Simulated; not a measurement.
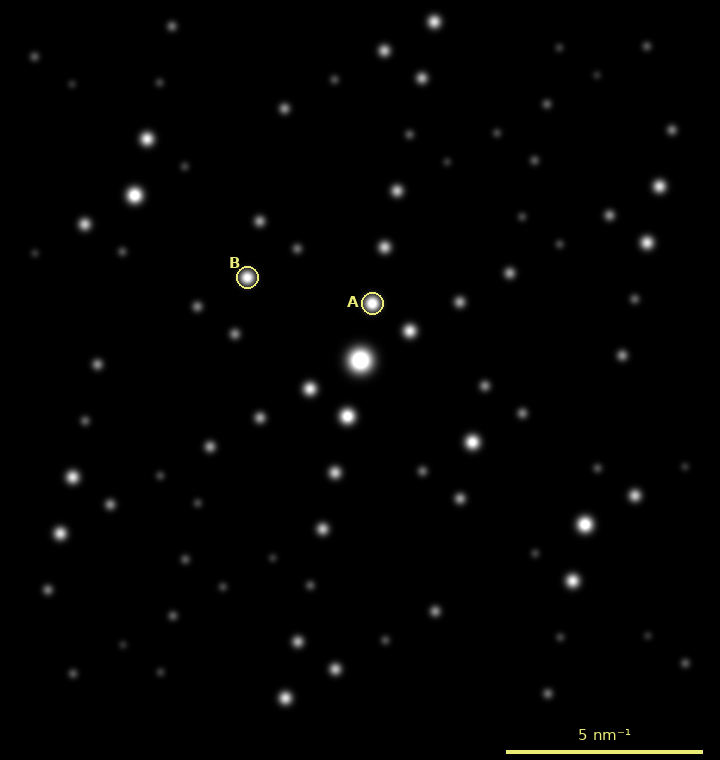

Simulated selected-area electron diffraction pattern (200 kV, kinematic approximation, thin crystal, B = 0.3 Å² for all atoms). Two individuals of a reflection twin are superposed (a geometric construction: whether this twin forms is not tested; the second individual is smaller and so fainter). Crystal: Mo3Se4, space group R-3 (No. 148), a = 9.69 Å, c = 11.41 Å (hexagonal axes), zone axis [111]. Structure: the end point of a relaxation with the program, DFT PBE, scalar-relativistic, plane waves, PAW.

In the first individual spot A is 0 -1 1 and spot B is 3 -3 0.

> Find the twin plane.

(1-10). The spot positions of the combined pattern are mirror-symmetric about the row through 3 -3 0 (d = 2.798 Å), which both individuals share, while a single individual has only symmetry 2 without that mirror line. Friedel's law adds the mirror line at right angles, so a twin on (11-2) would give the same picture; the more widely spaced plane was used.

> Which other reflections coincide?

Off the common row, 0 3 -3, 3 0 -3, 3 -6 3 and their kin fall on spots of the second individual; about 38 % of the first individual's visible spots are shared.

The PBE cell relaxation behind this (14 atoms in its input) took 3.8 min of wall time on 4 threads of Arm Neoverse V2, with a peak memory of 1.7 GiB. Command: `dft run input.yaml --threads 4 --pin off --max-ram 8192MiB --backend cpu --events-out ev --progress --plain --runs-dir out`. The host was shared, so the time is rough. The program was a development build.
